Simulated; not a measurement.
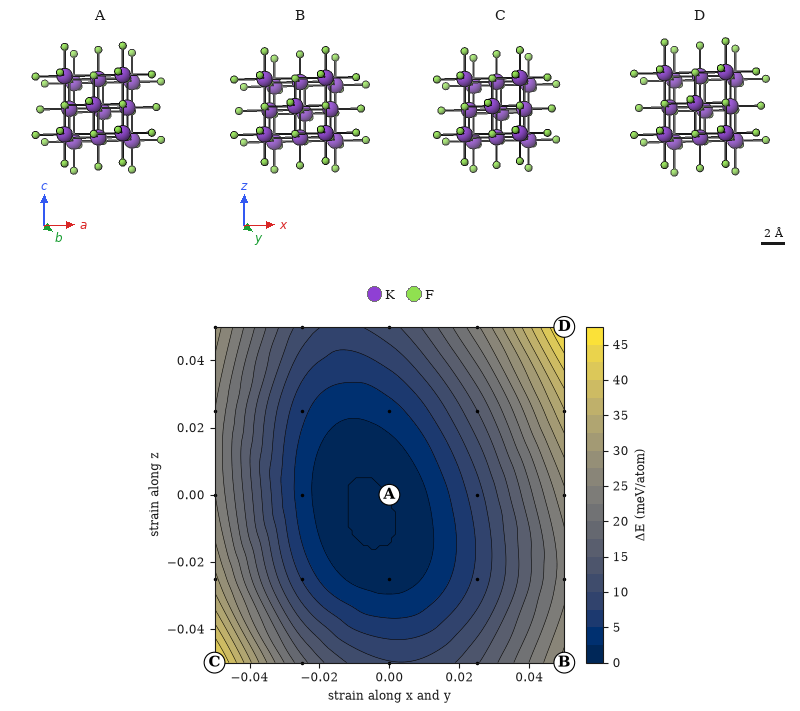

Solid KF (Fm-3m): the cell is strained equally along x and y and separately along z, with the atoms kept at their fractional coordinates. x, y and z are the Cartesian axes of the input. The map is interpolated between the computed points (dots). The lettered frames are marked on it. A ball-and-stick model of the conventional cell (4 times the calculation's cell), seen along the b axis, with a slight tilt. Lengths and directions refer to the drawn axes.

Computed with DFT r2SCAN, scalar-relativistic, plane waves, PAW. Settings: plane-wave cutoff 500 eV; k-point mesh 8 × 8 × 8; occupations gaussian; smearing width 0.05 eV; no spin polarisation. Energies (free energies at the smearing named) are counted from the cell as listed in its source, which wasn't relaxed.

Question: Describe the energy landscape.

Answer: In pairs of (strain along x and y; strain along z): the lowest computed point lies at (0.000, 0.000) (0.0 meV/atom), the highest at (0.050, 0.050) (46.2 meV/atom). The valley is tilted: raising the in-plane strain is made harder by raising the strain along z. Over the ranges scanned the energy rises more along the first axis, the in-plane strain. The pressure runs from −3.8 GPa at (0.050, 0.050) to 6.8 GPa at (−0.050, −0.050). The frames lie at A (0.000, 0.000): 0.0 meV/atom, B (0.050, −0.050): 28.4 meV/atom, C (−0.050, −0.050): 44.5 meV/atom, D (0.050, 0.050): 46.2 meV/atom.

Run times: 25 of the runs behind this (r2SCAN single point; inputs of 2 atoms) needed 2.3 to 5.3 s of wall time each (median 4.3 s), on one thread of Arm Neoverse V1. Launch command: `dft run input.yaml --threads 1 --pin off --max-ram 2560MiB --backend cpu --events-out ev --progress --plain --runs-dir out`. The hosts were shared, so the times are rough. The program was a development build.
